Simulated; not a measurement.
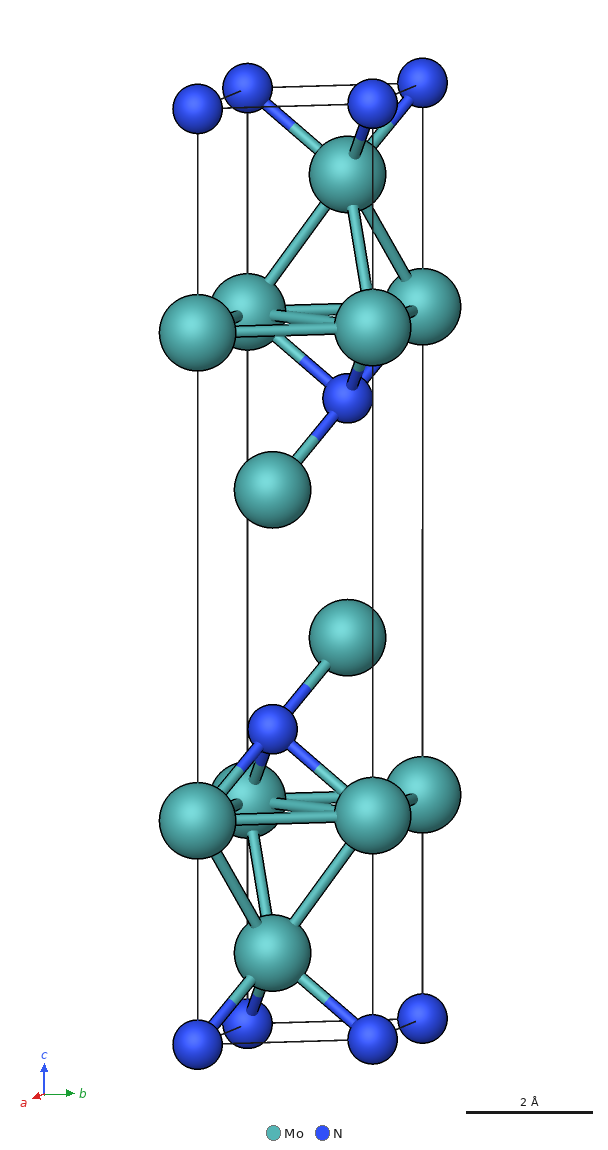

This ball-and-stick model is shown slightly off an axis. Thin lines show the conventional unit cell, with boundary atoms drawn in all their periodic places.

Mo₂N, space group P-3m1 (No. 164), a = 2.87 Å, b = 2.87 Å, c = 15.03 Å, α = 90.00°, β = 90.00°, γ = 120.00°.

Level of theory and settings: DFT PBEsol, scalar-relativistic, plane waves, PAW, plane waves up to 420 eV, k-points about 0.13 Å⁻¹ apart, Gaussian smearing of 0.15 eV, no spin polarisation.

**What does the calculation say: metal or gapped?**

No gap: in this calculation bands cross the Fermi level.

**State the hydrostatic pressure.**

The computed pressure is -3.6 GPa (stretched: it would shrink). The stress isn't hydrostatic: its largest component is 6.1 GPa in size.

The model was built from a structure listed in the Materials Project. The crystal was then opened or pressed together across a cut. A calculation with the program used it as input.

At this level of theory the run's own cell isn't at rest (forces up to 1.4 eV/Å), so its distances can differ from those at equilibrium, the more so the softer the solid.

The PBEsol single point behind this (9 atoms in its input) took 14 s of wall time on 2 threads of Intel Xeon 6975P-C (Granite Rapids), with a peak memory of 0.9 GiB. Launch command: `dft run input.yaml --threads 2 --pin off --max-ram 5120MiB --backend cpu --events-out ev --progress --plain --runs-dir out`. The host was shared with other jobs. The program was a development build.
